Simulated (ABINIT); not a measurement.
# SbAs: optical-spectrum calculation (part 2 of 2)

Continued. System: SbAs (2 atoms in the cell). Method: Kohn-Sham DFT of a periodic cell, PBEsol, PseudoDojo NC SR PBEsol v0.4.1 standard, no spin polarisation (ABINIT 10.8.3); cutoff 1034.03 eV, 8×8×8 k-mesh, fermi-dirac of 0.05 eV. The structure derives from a Materials Project entry.

Geometry of the input (Å; fractional positions):
```
2.0327  1.1736  3.7166
-2.0327  1.1736  3.7166
0.0000  -2.3472  3.7166
Sb 0.7709  0.7709  0.7709
As 0.2291  0.2291  0.2291
```

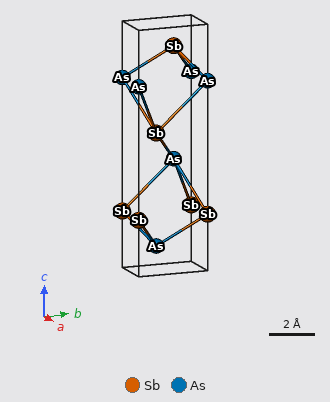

Figure 1. The input geometry (ball-and-stick view of the cell 3 times as large as that of the calculation, set on its symmetry axes, seen slightly off an axis). An atom can appear more than once, as a periodic image.

**Log, continued**
```
--- !ResultsGS
iteration_state: {dtset: 1, }
comment   : Summary of ground state results
lattice_vectors:
- [  3.8412730,   2.2177600,   7.0233453, ]
- [ -3.8412730,   2.2177600,   7.0233453, ]
- [  0.0000000,  -4.4355200,   7.0233453, ]
lattice_lengths: [   8.30670,    8.30670,    8.30670, ]
lattice_angles: [ 55.088,  55.088,  55.088, ] # degrees, (23, 13, 12)
lattice_volume:   3.5899218E+02
convergence: {deltae:  1.762E-12, res2:  3.387E-14, residm:  1.407E-04, diffor: null, }
etotal    :  -1.96715402E+02
entropy   :   0.00000000E+00
fermie    :   2.21452940E-01
cartesian_stress_tensor: # hartree/bohr^3
- [  7.83048895E-05,   0.00000000E+00,   0.00000000E+00, ]
- [  0.00000000E+00,   7.83048884E-05,   0.00000000E+00, ]
- [  0.00000000E+00,   0.00000000E+00,   1.07610910E-04, ]
pressure_GPa:  -2.5912E+00
xred      :
- [  7.7090E-01,   7.7090E-01,   7.7090E-01, Sb]
- [  2.2910E-01,   2.2910E-01,   2.2910E-01, As]
cartesian_forces: # hartree/bohr
- [  1.19906428E-19,  -3.45479218E-19,  -2.28862758E-03, ]
- [ -1.19906428E-19,   3.45479218E-19,   2.28862758E-03, ]
force_length_stats: {min:   2.28862758E-03, max:   2.28862758E-03, mean:   2.28862758E-03, }
...

 Integrated electronic density in atomic spheres:
 ------------------------------------------------
 Atom  Sphere_radius  Integrated_density
    1        2.00000         11.19127107
    2        2.00000         12.27622298
================================================================================

 ----iterations are completed or convergence reached----

 Mean square residual over all n,k,spin=   14.039E-08; max=  14.074E-05
 reduced coordinates (array xred) for    2 atoms
       0.770901590000      0.770901590000      0.770901590000
       0.229100410000      0.229100410000      0.229100410000
 rms dE/dt=  1.6074E-02; max dE/dt=  1.6076E-02; dE/dt below (all hartree)
    1       0.016075589328      0.016075589328      0.016075589328
    2      -0.016072054394     -0.016072054394     -0.016072054394

 cartesian coordinates (angstrom) at end:
    1      0.00000000000000     0.00000000000000     8.59538536604778
    2     -0.00000000000000    -0.00000000000000     2.55441983388508

 cartesian forces (hartree/bohr) at end:
    1      0.00000000000000    -0.00000000000000    -0.00228862757899
    2     -0.00000000000000     0.00000000000000     0.00228862757899
 frms,max,avg= 1.3213397E-03 2.2886276E-03   0.000E+00  0.000E+00 -2.517E-07 h/b

 cartesian forces (eV/Angstrom) at end:
    1      0.00000000000000    -0.00000000000000    -0.11768596187496
    2     -0.00000000000000     0.00000000000000     0.11768596187496
 frms,max,avg= 6.7946022E-02 1.1768596E-01   0.000E+00  0.000E+00 -1.294E-05 e/A
 length scales=  8.306697140418  8.306697140418  8.306697140418 bohr
              =  4.395714821600  4.395714821600  4.395714821600 angstroms
 Fermi (or HOMO) energy (hartree) =   0.22145   Average Vxc (hartree)=  -0.38297
 Eigenvalues (hartree) for nkpt=  65  k points:
 kpt#   1, nband= 19, wtk=  0.00195, kpt=  0.0000  0.0000  0.0000 (reduced coord)
  -1.10442   -1.10442   -1.10378   -1.10378   -1.10353   -0.85991   -0.85991   -0.85884
  -0.85884   -0.85862   -0.28127    0.01454    0.13583    0.15267    0.15267    0.28719
   0.32305    0.32305    0.44213
      occupation numbers for kpt#   1
   2.00000    2.00000    2.00000    2.00000    2.00000    2.00000    2.00000    2.00000
   2.00000    2.00000    2.00000    2.00000    2.00000    2.00000    2.00000    0.00000
   0.00000    0.00000    0.00000
 prteigrs : prtvol=0 or 1, do not print more k-points.

--- !EnergyTerms
iteration_state     : {dtset: 1, }
comment             : Components of total free energy in Hartree
kinetic             :  1.29305376877003E+02
hartree             :  5.35031772775869E+01
xc                  : -4.59950520722081E+01
Ewald energy        : -1.12000714738178E+02
psp_core            :  4.60856528243913E+00
local_psp           : -1.54717004729379E+02
non_local_psp       : -7.14196865471378E+01
internal            : -1.96715338649873E+02
'-kT*entropy'       : -6.29622175976609E-05
total_energy        : -1.96715401612091E+02
total_energy_eV     : -5.35289877379988E+03
band_energy         : -1.95966124019861E+01
...

 Cartesian components of stress tensor (hartree/bohr^3)
  sigma(1 1)=  7.83048895E-05  sigma(3 2)=  0.00000000E+00
  sigma(2 2)=  7.83048884E-05  sigma(3 1)=  0.00000000E+00
  sigma(3 3)=  1.07610910E-04  sigma(2 1)=  0.00000000E+00

-Cartesian components of stress tensor (GPa)         [Pressure= -2.5912E+00 GPa]
- sigma(1 1)=  2.30380939E+00  sigma(3 2)=  0.00000000E+00
- sigma(2 2)=  2.30380935E+00  sigma(3 1)=  0.00000000E+00
- sigma(3 3)=  3.16602229E+00  sigma(2 1)=  0.00000000E+00

================================================================================
== DATASET  2 ==================================================================

--- !DatasetInfo
iteration_state: {dtset: 2, }
dimensions: {natom: 2, nkpt: 65, mband: 27, nsppol: 1, nspinor: 1, nspden: 1, mpw: 4063, }
cutoff_energies: {ecut:  38.0, pawecutdg:  -1.0, }
electrons: {nelect:   3.00000000E+01, charge:   0.00000000E+00, occopt:   3.00000000E+00, tsmear:   1.83747000E-03, }
meta: {optdriver: 0, ionmov: 0, optcell: 0, iscf: -3, paral_kgb: 0, }
...

 mkfilename : getden/=0, take file _DEN from output of DATASET   1.

 Real(R)+Recip(G) space primitive vectors, cartesian coordinates (Bohr,Bohr^-1):
 R(1)=  3.8412730  2.2177600  7.0233453  G(1)=  0.1301652  0.0751509  0.0474608
 R(2)= -3.8412730  2.2177600  7.0233453  G(2)= -0.1301652  0.0751509  0.0474608
 R(3)=  0.0000000 -4.4355200  7.0233453  G(3)=  0.0000000 -0.1503018  0.0474608
 Unit cell volume ucvol=  3.5899218E+02 bohr^3
 Angles (23,13,12)=  5.50881542E+01  5.50881542E+01  5.50881542E+01 degrees

 getcut: wavevector=  0.0000  0.0000  0.0000  ngfft=  48  48  48
         ecut(hartree)=     38.000   => boxcut(ratio)=   2.08264
--------------------------------------------------------------------------------

================================================================================

--- !BeginCycle
iteration_state: {dtset: 2, }
solver: {iscf: -3, nstep: 120, nline: 4, wfoptalg: 0, }
tolerances: {tolwfr: 1.00E-12, }
...

     iter   Etot(hartree)      deltaE(h)  residm     vres2
 Non-SCF case, kpt    1 (  0.00000  0.00000  0.00000), residuals and eigenvalues=
  8.19E-13  6.70E-13  2.82E-13  5.18E-13  4.44E-13  8.63E-13  1.40E-13  1.23E-13
  1.02E-13  1.67E-13  5.20E-13  8.86E-13  7.89E-13  6.62E-13  9.60E-13  3.87E-13
  7.14E-13  3.48E-13  5.06E-13  7.66E-13  4.62E-13  8.67E-13  2.53E-13  2.26E-13
  2.39E-13  2.86E-05  3.90E-05
 -1.1044E+00 -1.1044E+00 -1.1038E+00 -1.1038E+00 -1.1035E+00 -8.5991E-01
 -8.5991E-01 -8.5884E-01 -8.5884E-01 -8.5862E-01 -2.8127E-01  1.4543E-02
  1.3583E-01  1.5267E-01  1.5267E-01  2.8719E-01  3.2305E-01  3.2305E-01
  4.4138E-01  4.4138E-01  4.4803E-01  4.9713E-01  5.1040E-01  5.1040E-01
  5.1706E-01  9.5634E-01  9.5636E-01
 prteigrs : prtvol=0 or 1, do not print more k-points.

--- !ResultsGS
iteration_state: {dtset: 2, }
comment   : Summary of ground state results
lattice_vectors:
- [  3.8412730,   2.2177600,   7.0233453, ]
- [ -3.8412730,   2.2177600,   7.0233453, ]
- [  0.0000000,  -4.4355200,   7.0233453, ]
lattice_lengths: [   8.30670,    8.30670,    8.30670, ]
lattice_angles: [ 55.088,  55.088,  55.088, ] # degrees, (23, 13, 12)
lattice_volume:   3.5899218E+02
convergence: {deltae:  0.000E+00, res2:  0.000E+00, residm:  9.991E-13, diffor:  0.000E+00, }
etotal    :  -1.96715402E+02
entropy   :   0.00000000E+00
fermie    :   2.21452940E-01
cartesian_stress_tensor: null
pressure_GPa: null
xred      :
- [  7.7090E-01,   7.7090E-01,   7.7090E-01, Sb]
- [  2.2910E-01,   2.2910E-01,   2.2910E-01, As]
cartesian_forces: null
force_length_stats: {min: null, max: null, mean: null, }
...

 Integrated electronic density in atomic spheres:
 ------------------------------------------------
 Atom  Sphere_radius  Integrated_density
    1        2.00000         11.19127104
    2        2.00000         12.27622299
================================================================================

 ----iterations are completed or convergence reached----

 Mean square residual over all n,k,spin=   51.964E-14; max=  99.914E-14
 reduced coordinates (array xred) for    2 atoms
       0.770901590000      0.770901590000      0.770901590000
       0.229100410000      0.229100410000      0.229100410000

 cartesian coordinates (angstrom) at end:
    1      0.00000000000000     0.00000000000000     8.59538536604778
    2     -0.00000000000000    -0.00000000000000     2.55441983388508
 length scales=  8.306697140418  8.306697140418  8.306697140418 bohr
              =  4.395714821600  4.395714821600  4.395714821600 angstroms
 Eigenvalues (hartree) for nkpt=  65  k points:
 kpt#   1, nband= 27, wtk=  0.00195, kpt=  0.0000  0.0000  0.0000 (reduced coord)
  -1.10442   -1.10442   -1.10378   -1.10378   -1.10353   -0.85991   -0.85991   -0.85884
  -0.85884   -0.85862   -0.28127    0.01454    0.13583    0.15267    0.15267    0.28719
   0.32305    0.32305    0.44138    0.44138    0.44803    0.49713    0.51040    0.51040
   0.51706    0.95634    0.95636
      occupation numbers for kpt#   1
   2.00000    2.00000    2.00000    2.00000    2.00000    2.00000    2.00000    2.00000
   2.00000    2.00000    2.00000    2.00000    2.00000    2.00000    2.00000    0.00000
   0.00000    0.00000    0.00000    0.00000    0.00000    0.00000    0.00000    0.00000
   0.00000    0.00000    0.00000
 prteigrs : prtvol=0 or 1, do not print more k-points.

--- !EnergyTerms
iteration_state     : {dtset: 2, }
comment             : Components of total free energy in Hartree
kinetic             :  1.29305377241279E+02
hartree             :  5.35031772775869E+01
xc                  : -4.59950520722081E+01
Ewald energy        : -1.12000714738178E+02
psp_core            :  4.60856528243913E+00
local_psp           : -1.54717004729379E+02
non_local_psp       : -7.14196867770976E+01
internal            : -1.96715338515558E+02
'-kT*entropy'       : -6.29622176975333E-05
total_energy        : -1.96715401477776E+02
...

--- !EnergyTermsDC
iteration_state     : {dtset: 2, }
comment             : '"Double-counting" decomposition of free energy'
band_energy         : -1.95966123823802E+01
Ewald energy        : -1.12000714738178E+02
psp_core            :  4.60856528243913E+00
xc_dc               : -6.97265768117538E+01
internal            : -1.96715338649873E+02
'-kT*entropy'       : -6.29622176975333E-05
total_energy_dc     : -1.96715401612091E+02
...

================================================================================
== DATASET  3 ==================================================================

--- !DatasetInfo
iteration_state: {dtset: 3, }
dimensions: {natom: 2, nkpt: 65, mband: 23, nsppol: 1, nspinor: 1, nspden: 1, mpw: 4063, }
cutoff_energies: {ecut:  38.0, pawecutdg:  -1.0, }
electrons: {nelect:   3.00000000E+01, charge:   0.00000000E+00, occopt:   3.00000000E+00, tsmear:   1.83747000E-03, }
meta: {optdriver: 8, wfk_task: 7, }
...

 mkfilename : getwfk/=0, take file _WFK from output of DATASET   2.

--------------------------------------------------------------------------------

 Computation of velocity matrix elements (DDK)

 Parameters extracted from the Abinit header:
    ecut:     38.0
    nkpt:    512
    mband:   27
    nsppol:  1
    nspinor: 1
    useylm:  0
    inclvkb: 2
    bmin: 1, bmax: 27
    Computing diagonal and off-diagonal matrix elements
    Between band index bmin: 1, bmax: 27

== END DATASET(S) ==============================================================
================================================================================

 -outvars: echo values of variables after computation  --------
            acell      8.3066971404E+00  8.3066971404E+00  8.3066971404E+00 Bohr
           etotal1    -1.9671540161E+02
           etotal2    -1.9671540161E+02
           etotal3     0.0000000000E+00
            fcart1     1.1990642829E-19 -3.4547921831E-19 -2.2886275790E-03
                      -1.1990642829E-19  3.4547921831E-19  2.2886275790E-03
            fcart3     0.0000000000E+00  0.0000000000E+00  0.0000000000E+00
                       0.0000000000E+00  0.0000000000E+00  0.0000000000E+00
            rprim      4.6243084560E-01  2.6698457320E-01  8.4550396260E-01
                      -4.6243084560E-01  2.6698457320E-01  8.4550396260E-01
                       0.0000000000E+00 -5.3396914640E-01  8.4550396260E-01
           strten1     7.8304889469E-05  7.8304888381E-05  1.0761091046E-04
                       0.0000000000E+00  0.0000000000E+00  0.0000000000E+00
           strten3     0.0000000000E+00  0.0000000000E+00  0.0000000000E+00
                       0.0000000000E+00  0.0000000000E+00  0.0000000000E+00
           xangst      4.0231870457E-17  8.2535011647E-17  8.5953853660E+00
                      -1.1347106588E-17 -2.2154963258E-18  2.5544198339E+00
             xred      7.7090159000E-01  7.7090159000E-01  7.7090159000E-01
                       2.2910041000E-01  2.2910041000E-01  2.2910041000E-01
 Calculation completed.
```

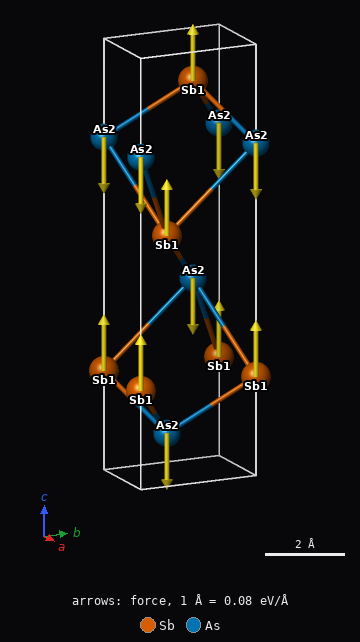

Figure 2. Forces on the atoms as yellow arrows (ball-and-stick view of the cell 3 times as large as that of the calculation, set on its symmetry axes, seen slightly off an axis; atoms are numbered from 1 in the order of the input). The largest act on Sb1 (0.12 eV/Å); As2 (0.12 eV/Å). The geometry is not a stationary point of this energy.

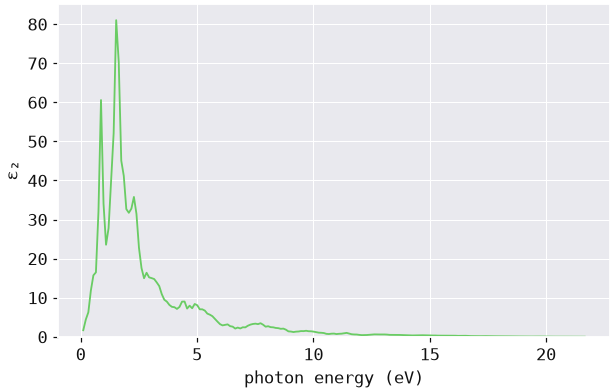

Figure 3. Imaginary part of the dielectric function (first component that the program prints). The highest peak, 81.0, lies at 1.52 eV.

**Results in brief**

| quantity | value |
| --- | --- |
| outcome | converged |
| space group (tolerance 0.01 Å) | R3m (160) |
| electrons treated | 30 |
| free energy | −5352.8988 eV |
| Fermi energy | 6.026 eV |
| gap on the k-point mesh | none (metallic) |
| pressure | −2.59 GPa |
| largest force (length of the vector) | 0.118 eV/Å |

**Remarks**

Points of doubt noted for this run: no intraband term.

Hardware used: one thread of Intel Xeon 6975P-C (Granite Rapids). The host was shared with other jobs.
